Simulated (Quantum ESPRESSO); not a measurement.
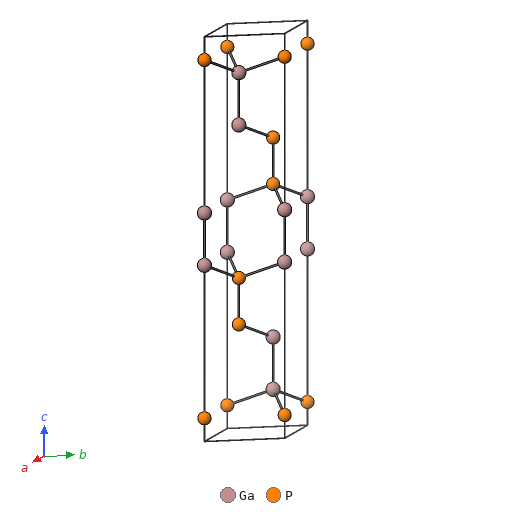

System: GaP, space group R-3m (No. 166). The picture shows the conventional cell.

Structure:
```
CELL_PARAMETERS angstrom
1.94302 1.12180 6.43081
-1.94302 1.12180 6.43081
0.00000 -2.24360 6.43081
ATOMIC_POSITIONS crystal
Ga 0.56463 0.56463 0.56463
Ga 0.43537 0.43537 0.43537
P 0.94261 0.94261 0.94261
P 0.05739 0.05739 0.05739
```

Calculation (Quantum ESPRESSO 7.5): plane-wave DFT, no spin polarisation; energies at scaled volumes of the given cell, shape and fractions fixed, counted from the fit's minimum, third-order Birch-Murnaghan fit. Level: PBE.

```json
{"setting": "k mesh", "value": "8×8×8"}
{"setting": "occupations", "value": "Fermi–Dirac"}
{"setting": "smearing width", "value": "0.05 eV"}
{"setting": "potentials", "value": "SSSP 1.3 efficiency PBE"}
{"setting": "wave cutoff", "value": "952.4 eV"}
{"setting": "density cutoff", "value": "7619 eV"}
```

Predict the energy against volume. The volume takes the values 19.76, 20.18, 20.61, 21.03, 21.45, 21.87 Å³/atom.

A third-order Birch–Murnaghan fit gives V0 = 21.05 Å³/atom, B0 = 71.1 GPa and B′ = 4.6. The energy is 19.62 meV/atom at volume 19.76 Å³/atom and 6.53 meV/atom at 21.87 Å³/atom; the lowest computed point is at volume 21.03 Å³/atom (0.01 meV/atom), and no other minimum shows.

```tsv
volume (Å³/atom)	energy (meV/atom)
19.76	19.62
20.18	8.55
20.61	2.18
21.03	0.01
21.45	1.59
21.87	6.53
```

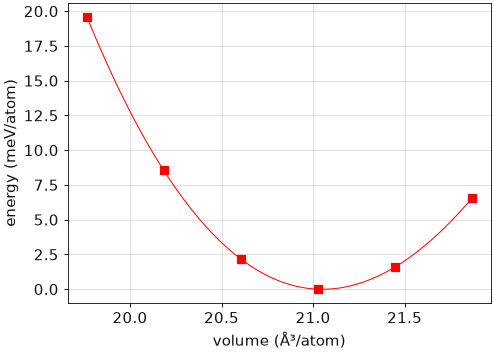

Note: the atomic fractions, and in a volume scan the shape, are frozen while scaling, which makes layered, chain and framework solids too stiff.

The PBE equation of state behind this (4 atoms in its input) took 44 min (wall time) on 2 MPI ranks of Arm Neoverse V1. Launch command: `OMP_NUM_THREADS=1 mpirun -n 2 pw.x -nk 2 -in pw.in > pw.out`. The host was shared with other jobs, which can slow a run.
